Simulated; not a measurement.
Run report: Mo13HSe26, geometry relaxation (part 3 of 3)

Continued. System: Mo13HSe26 (defect cell, 40 atoms in the cell). Method: DFT PBE, scalar-relativistic, plane waves, PAW; cutoff 420 eV, 2×2×2 k-mesh, Gaussian smearing of 0.01 eV, collinear spins. The structure derives from a Materials Project entry. The run did not end well. It belongs to a series of runs on one base structure; here: H interstitial, charge +0, atoms relaxed at the host's cell.

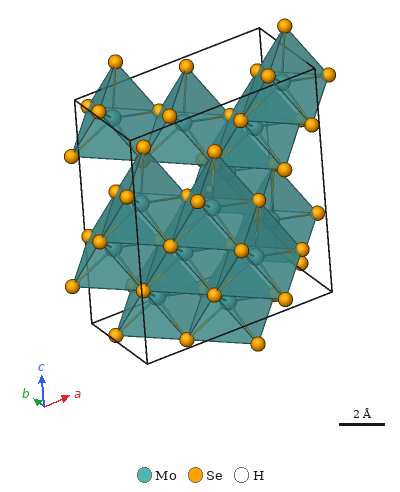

*The geometry at step 7 of the log (polyhedral view of the cell of the calculation, seen slightly off an axis; polyhedra are completed across the faces of the cell).*

### Trajectory as extended XYZ (Å, eV, eV/Å), 5 of the 13 frames kept, from step=1 to step=13
```
40
Lattice="-6.6419 1.9174 -7.4958 4.9814 4.7934 -7.4958 1.6605 -6.7108 -7.4958" Properties=species:S:1:pos:R:3:forces:R:3 step=1 energy=-206664.66978
Mo    1.6605    2.8760   -7.4932    0.0012   0.0245   0.0351
Mo   -1.6605    4.7934  -14.9890   -0.0051   0.0055  -0.0041
Mo   -1.6605    2.8760   -7.4932    0.0034   0.0424   0.0414
Mo    4.9814   -0.9587  -14.9890    0.0070   0.0030  -0.0045
Mo   -1.6605   -0.9587  -14.9890    0.0068   0.0008   0.0169
Mo    3.3210    0.0000   -7.4932    0.0271  -0.0188   0.0340
Mo   -3.3210    0.0000   -7.4932   -0.0254  -0.0142   0.0371
Mo   -3.3210   -3.8347  -14.9890   -0.0006  -0.0082  -0.0047
Mo    1.6605   -0.9587  -14.9890   -0.0002   0.0033   0.0116
Mo    1.6605   -2.8760   -7.4932    0.0296  -0.0175   0.0425
Mo    0.0000    1.9174  -14.9890   -0.0043  -0.0022   0.0122
Mo    0.0000    0.0000   -7.4932    0.0013   0.0008   0.1697
Mo   -1.6605   -2.8760   -7.4932   -0.0342  -0.0158   0.0363
Se    1.6605    2.8760  -13.3204    0.0181   0.0152  -0.0034
Se    0.0000   -1.9174   -5.8246    0.0005   0.0034  -0.0018
Se   -1.6605    2.8760  -13.3204   -0.0134   0.0109   0.0017
Se   -1.6605    0.9587   -5.8246    0.0029  -0.0017  -0.0018
Se    4.9814   -2.8760  -13.3204   -0.0023  -0.0015  -0.0020
Se    3.3210    0.0000  -13.3204    0.0154   0.0072   0.0017
Se   -3.3210    0.0000  -13.3204   -0.0215   0.0076  -0.0034
Se    1.6605    0.9587   -5.8246   -0.0025  -0.0011  -0.0009
Se    0.0000    5.7521  -13.3204    0.0027  -0.0022  -0.0020
Se    1.6605   -2.8760  -13.3204    0.0043  -0.0231  -0.0035
Se   -4.9814   -2.8760  -13.3204    0.0005   0.0035  -0.0020
Se    0.0000    0.0000  -13.3204   -0.0031  -0.0019   0.0078
Se   -1.6605   -2.8760  -13.3204   -0.0017  -0.0164   0.0018
Se   -3.3210   -1.9174   -9.1619   -0.0248  -0.0141  -0.0091
Se    0.0000   -1.9174   -9.1619   -0.0002   0.1129  -0.0927
Se   -1.6605    2.8760  -16.6577    0.0058   0.0010  -0.0013
Se   -1.6605    0.9587   -9.1619    0.0969  -0.0580  -0.0927
Se    3.3210    3.8347   -9.1619    0.0031   0.0008   0.0009
Se    3.3210    0.0000  -16.6577   -0.0021  -0.0078  -0.0017
Se    3.3210   -1.9174   -9.1619    0.0225  -0.0114  -0.0088
Se    1.6605    0.9587   -9.1619   -0.0808  -0.0457  -0.0698
Se   -4.9814    0.9587   -9.1619   -0.0042   0.0032   0.0003
Se    0.0000    3.8347   -9.1619    0.0015   0.0253  -0.0087
Se    1.6605   -4.7934   -9.1619   -0.0009  -0.0046   0.0003
Se    0.0000    0.0000  -16.6577    0.0001   0.0001  -0.0014
Se   -1.6605   -2.8760  -16.6577   -0.0050   0.0053  -0.0017
H    -0.0519   -0.0300  -10.7751   -0.0184  -0.0106  -0.1292
40
Lattice="-6.6419 1.9174 -7.4958 4.9814 4.7934 -7.4958 1.6605 -6.7108 -7.4958" Properties=species:S:1:pos:R:3:forces:R:3 step=4 energy=-206664.77302
Mo    1.6636    2.8782   -7.4812    0.0132  -0.0342  -0.0028
Mo   -1.6588    4.7953  -14.9803   -0.0028   0.0262   0.0022
Mo   -1.6574    2.8791   -7.4804    0.0024  -0.0220  -0.0013
Mo    4.9841   -0.9574  -14.9804    0.0234  -0.0124   0.0037
Mo   -1.6569   -0.9591  -14.9689    0.0140   0.0099   0.0375
Mo    3.3245   -0.0008   -7.4794   -0.0154   0.0089  -0.0032
Mo   -3.3198    0.0016   -7.4832    0.0260   0.0297  -0.0021
Mo   -3.3193   -3.8343  -14.9806   -0.0206  -0.0111   0.0031
Mo    1.6627   -0.9557  -14.9698    0.0100  -0.0115  -0.0073
Mo    1.6626   -2.8760   -7.4820   -0.0353   0.0067   0.0001
Mo   -0.0008    1.9176  -14.9697   -0.0039   0.0150  -0.0060
Mo    0.0019    0.0011   -7.4746   -0.0053  -0.0022  -0.0639
Mo   -1.6608   -2.8749   -7.4816    0.0173   0.0105  -0.0014
Se    1.6641    2.8812  -13.3078    0.0345   0.0295   0.0197
Se    0.0013   -1.9190   -5.8119    0.0013   0.0032   0.0066
Se   -1.6619    2.8827  -13.3060   -0.0360   0.0275   0.0149
Se   -1.6609    0.9611   -5.8119    0.0018  -0.0034   0.0068
Se    4.9855   -2.8726  -13.3108   -0.0082  -0.0109   0.0032
Se    3.3289    0.0023  -13.3071    0.0414   0.0206   0.0145
Se   -3.3233    0.0001  -13.3062   -0.0390   0.0119   0.0193
Se    1.6646    0.9608   -5.8108   -0.0034   0.0001   0.0087
Se    0.0001    5.7535  -13.3117    0.0133  -0.0019   0.0021
Se    1.6648   -2.8782  -13.3065    0.0108  -0.0436   0.0199
Se   -4.9786   -2.8773  -13.3113   -0.0056   0.0120   0.0026
Se    0.0003    0.0001  -13.2960   -0.0287  -0.0166   0.1602
Se   -1.6610   -2.8809  -13.3064   -0.0037  -0.0410   0.0138
Se   -3.3262   -1.9197   -9.1487   -0.0014   0.0006   0.0018
Se    0.0006   -1.9064   -9.1547    0.0030   0.0028   0.0113
Se   -1.6585    2.8748  -16.6446    0.0189  -0.0110   0.0054
Se   -1.6493    0.9560   -9.1548    0.0018  -0.0018   0.0116
Se    3.3222    3.8344   -9.1533   -0.0048   0.0075   0.0050
Se    3.3205    0.0013  -16.6453   -0.0171  -0.0103   0.0045
Se    3.3287   -1.9197   -9.1475    0.0001  -0.0002   0.0008
Se    1.6577    0.9555   -9.1504   -0.0068  -0.0024   0.0003
Se   -4.9782    0.9603   -9.1541   -0.0028  -0.0074   0.0038
Se    0.0029    3.8422   -9.1479    0.0009   0.0025   0.0027
Se    1.6613   -4.7910   -9.1537    0.0078   0.0017   0.0041
Se    0.0015    0.0008  -16.6392    0.0006   0.0006   0.0185
Se   -1.6567   -2.8732  -16.6448    0.0010   0.0183   0.0028
H    -0.1278   -0.0738  -11.2718   -0.0030  -0.0018  -0.3242
40
Lattice="-6.6419 1.9174 -7.4958 4.9814 4.7934 -7.4958 1.6605 -6.7108 -7.4958" Properties=species:S:1:pos:R:3:forces:R:3 step=7 energy=-206664.89673
Mo    1.6683    2.8787   -7.4756    0.0325  -0.0567  -0.0145
Mo   -1.6560    4.7992  -14.9750   -0.0071   0.0562  -0.0034
Mo   -1.6544    2.8816   -7.4728    0.0153  -0.0222  -0.0114
Mo    4.9884   -0.9566  -14.9747    0.0434  -0.0272   0.0041
Mo   -1.6528   -0.9562  -14.9533    0.0614   0.0351   0.0652
Mo    3.3286    0.0007   -7.4722   -0.0141   0.0070  -0.0125
Mo   -3.3172    0.0053   -7.4777    0.0371   0.0498  -0.0114
Mo   -3.3172   -3.8322  -14.9742   -0.0441  -0.0135   0.0021
Mo    1.6653   -0.9558  -14.9586    0.0115  -0.0189  -0.0663
Mo    1.6651   -2.8756   -7.4749   -0.0500  -0.0027  -0.0064
Mo    0.0013    1.9197  -14.9583   -0.0153   0.0175  -0.0596
Mo    0.0043    0.0024   -7.4779   -0.0075   0.0015   0.0088
Mo   -1.6591   -2.8746   -7.4753    0.0090   0.0148  -0.0061
Se    1.6703    2.8869  -13.2998    0.0573   0.0447   0.0413
Se    0.0031   -1.9145   -5.8091   -0.0018   0.0000   0.0109
Se   -1.6620    2.8898  -13.2973   -0.0518   0.0447   0.0330
Se   -1.6550    0.9611   -5.8087   -0.0014  -0.0039   0.0110
Se    4.9889   -2.8710  -13.3047   -0.0117  -0.0138   0.0093
Se    3.3364    0.0041  -13.2990    0.0679   0.0336   0.0351
Se   -3.3247    0.0029  -13.2959   -0.0504   0.0175   0.0342
Se    1.6645    0.9599   -5.8077   -0.0006   0.0023   0.0126
Se    0.0028    5.7561  -13.3058    0.0144  -0.0050   0.0059
Se    1.6705   -2.8824  -13.2975    0.0182  -0.0641   0.0374
Se   -4.9761   -2.8763  -13.3044   -0.0083   0.0141   0.0079
Se   -0.0006   -0.0005  -13.2784   -0.0922  -0.0518   0.2032
Se   -1.6595   -2.8829  -13.2962   -0.0037  -0.0547   0.0296
Se   -3.3256   -1.9183   -9.1408   -0.0161  -0.0043   0.0028
Se    0.0029   -1.9111   -9.1500   -0.0011   0.0018  -0.0063
Se   -1.6535    2.8758  -16.6367    0.0394  -0.0167   0.0107
Se   -1.6508    0.9615   -9.1506   -0.0042  -0.0064  -0.0038
Se    3.3251    3.8360   -9.1487   -0.0041   0.0159   0.0077
Se    3.3210    0.0003  -16.6376   -0.0288  -0.0258   0.0078
Se    3.3338   -1.9195   -9.1378    0.0133  -0.0048  -0.0006
Se    1.6666    0.9587   -9.1456   -0.0062  -0.0039  -0.0145
Se   -4.9751    0.9634   -9.1492   -0.0084  -0.0102   0.0065
Se    0.0062    3.8444   -9.1399    0.0011   0.0250   0.0088
Se    1.6643   -4.7889   -9.1483    0.0141  -0.0027   0.0080
Se    0.0039    0.0022  -16.6273   -0.0005   0.0000   0.0205
Se   -1.6533   -2.8675  -16.6352   -0.0012   0.0305   0.0012
H    -0.2409   -0.1365  -11.5546   -0.0057  -0.0027  -0.4097
40
Lattice="-6.6419 1.9174 -7.4958 4.9814 4.7934 -7.4958 1.6605 -6.7108 -7.4958" Properties=species:S:1:pos:R:3:forces:R:3 step=10 energy=-206664.96384
Mo    1.6841    2.8730   -7.4748   -0.0187   0.0115   0.0000
Mo   -1.6485    4.8134  -14.9697   -0.0021  -0.0194   0.0013
Mo   -1.6394    2.8826   -7.4677   -0.0087   0.0071   0.0069
Mo    5.0014   -0.9535  -14.9659   -0.0112   0.0165   0.0006
Mo   -1.6475   -0.9524  -14.9447   -0.0629  -0.0353  -0.1231
Mo    3.3370    0.0082   -7.4682    0.0026  -0.0019   0.0028
Mo   -3.3044    0.0167   -7.4725    0.0076  -0.0183  -0.0017
Mo   -3.3085   -3.8224  -14.9645    0.0152  -0.0050  -0.0033
Mo    1.6824   -0.9623  -14.9559    0.0765  -0.0346  -0.0524
Mo    1.6717   -2.8713   -7.4680    0.0041   0.0082  -0.0035
Mo    0.0068    1.9373  -14.9541    0.0077   0.0715  -0.0312
Mo    0.0121    0.0064   -7.4756    0.0044   0.0018  -0.0035
Mo   -1.6533   -2.8698   -7.4694   -0.0052  -0.0078   0.0045
Se    1.6860    2.9014  -13.2892   -0.0185  -0.0186  -0.0135
Se    0.0082   -1.9089   -5.8043    0.0085  -0.0006  -0.0032
Se   -1.6611    2.9087  -13.2885    0.0122  -0.0074  -0.0136
Se   -1.6423    0.9653   -5.8019   -0.0042   0.0032  -0.0029
Se    4.9948   -2.8689  -13.2971    0.0060   0.0034  -0.0023
Se    3.3536    0.0119  -13.2890   -0.0244  -0.0056  -0.0141
Se   -3.3187    0.0106  -13.2860    0.0226  -0.0148  -0.0096
Se    1.6726    0.9596   -5.8025    0.0028  -0.0015  -0.0033
Se    0.0139    5.7638  -13.2994    0.0002   0.0079   0.0003
Se    1.6912   -2.8935  -13.2896    0.0001   0.0138  -0.0115
Se   -4.9680   -2.8682  -13.2936    0.0017  -0.0029   0.0017
Se   -0.0109   -0.0065  -13.2831   -0.0454  -0.0187   0.2912
Se   -1.6451   -2.8798  -13.2857   -0.0020   0.0236  -0.0113
Se   -3.3195   -1.9092   -9.1348    0.0059   0.0078   0.0023
Se    0.0082   -1.9124   -9.1439    0.0008  -0.0024   0.0116
Se   -1.6411    2.8860  -16.6301   -0.0116   0.0059  -0.0015
Se   -1.6441    0.9683   -9.1472   -0.0010  -0.0014   0.0095
Se    3.3348    3.8449   -9.1454    0.0072   0.0020   0.0006
Se    3.3291   -0.0011  -16.6297    0.0079   0.0021   0.0040
Se    3.3428   -1.9136   -9.1310   -0.0078  -0.0006   0.0019
Se    1.6794    0.9580   -9.1454   -0.0022   0.0015   0.0065
Se   -4.9656    0.9741   -9.1417   -0.0016   0.0035   0.0002
Se    0.0201    3.8453   -9.1353   -0.0014  -0.0140  -0.0008
Se    1.6756   -4.7834   -9.1404    0.0012  -0.0023   0.0027
Se    0.0133    0.0078  -16.6146    0.0031   0.0012   0.0375
Se   -1.6412   -2.8599  -16.6269   -0.0024  -0.0082   0.0018
H    -0.6116   -0.3362  -11.7999    0.0331   0.0286  -0.0818
40
Lattice="-6.6419 1.9174 -7.4958 4.9814 4.7934 -7.4958 1.6605 -6.7108 -7.4958" Properties=species:S:1:pos:R:3:forces:R:3 step=13 energy=-206665.03538
Mo    1.6907    2.8651   -7.4768    0.0060  -0.0086   0.0061
Mo   -1.6408    4.8016  -14.9651    0.0154   0.0004  -0.0014
Mo   -1.6318    2.8787   -7.4690   -0.0108  -0.0098   0.0081
Mo    5.0111   -0.9555  -14.9687    0.0049  -0.0053  -0.0003
Mo   -1.6439   -0.9593  -14.9522    0.0277   0.0088   0.0667
Mo    3.3446   -0.0018   -7.4662   -0.0138  -0.0037   0.0051
Mo   -3.2980    0.0032   -7.4643   -0.0170   0.0021  -0.0022
Mo   -3.2977   -3.8286  -14.9658    0.0005   0.0033   0.0082
Mo    1.7156   -0.9791  -14.9808    0.0608  -0.0290  -0.1641
Mo    1.6811   -2.8778   -7.4720   -0.0139  -0.0082  -0.0127
Mo    0.0095    1.9287  -14.9272   -0.0283  -0.0984   0.1388
Mo    0.0211   -0.0005   -7.4712    0.0065  -0.0032  -0.0044
Mo   -1.6484   -2.8823   -7.4645    0.0174   0.0061   0.0038
Se    1.6934    2.8883  -13.2804    0.0088   0.0071   0.0072
Se    0.0188   -1.9187   -5.8039   -0.0035  -0.0012   0.0007
Se   -1.6593    2.9007  -13.2805    0.0072  -0.0217   0.0043
Se   -1.6351    0.9621   -5.8004    0.0084   0.0014  -0.0009
Se    5.0016   -2.8715  -13.2995   -0.0069  -0.0016  -0.0061
Se    3.3539   -0.0026  -13.2930   -0.0015  -0.0077   0.0034
Se   -3.3062   -0.0028  -13.2918   -0.0029  -0.0025   0.0020
Se    1.6817    0.9533   -5.8007   -0.0052   0.0065  -0.0010
Se    0.0205    5.7606  -13.2965    0.0000  -0.0101   0.0040
Se    1.7010   -2.8941  -13.2979   -0.0115   0.0096   0.0026
Se   -4.9590   -2.8736  -13.2954    0.0036  -0.0031  -0.0032
Se   -0.0190   -0.0083  -13.2220   -0.1261   0.0390   0.0738
Se   -1.6373   -2.8812  -13.2930    0.0092  -0.0257   0.0078
Se   -3.3192   -1.9219   -9.1217    0.0199  -0.0008  -0.0006
Se    0.0125   -1.9208   -9.1373   -0.0020  -0.0027   0.0051
Se   -1.6310    2.8737  -16.6219    0.0053  -0.0044   0.0004
Se   -1.6397    0.9574   -9.1388   -0.0052  -0.0038   0.0016
Se    3.3465    3.8375   -9.1434    0.0036  -0.0098  -0.0011
Se    3.3501   -0.0035  -16.6412   -0.0039   0.0006  -0.0036
Se    3.3497   -1.9197   -9.1369    0.0011  -0.0011   0.0038
Se    1.6872    0.9490   -9.1425    0.0080  -0.0065  -0.0031
Se   -4.9572    0.9632   -9.1367    0.0066  -0.0119   0.0031
Se    0.0311    3.8250   -9.1474    0.0025   0.0010  -0.0082
Se    1.6873   -4.7904   -9.1432    0.0073  -0.0031  -0.0008
Se    0.0280    0.0058  -16.5945    0.0201  -0.0096  -0.0250
Se   -1.6329   -2.8682  -16.6316    0.0029  -0.0129   0.0036
H    -0.9322   -0.0216  -11.8910   -0.0013   0.2207  -0.1215
```

### Outcome

- outcome: stopped at the time limit
- wall time: 81 min (CPU time 5 h)
- peak memory: 6.5 GiB

### What went wrong

The run was cut off by its time limit, so the output is incomplete.

Hardware used: 4 threads of Intel Xeon at 2.5 GHz (Skylake/Cascade Lake). The machine was shared with other jobs. The program was a development build.
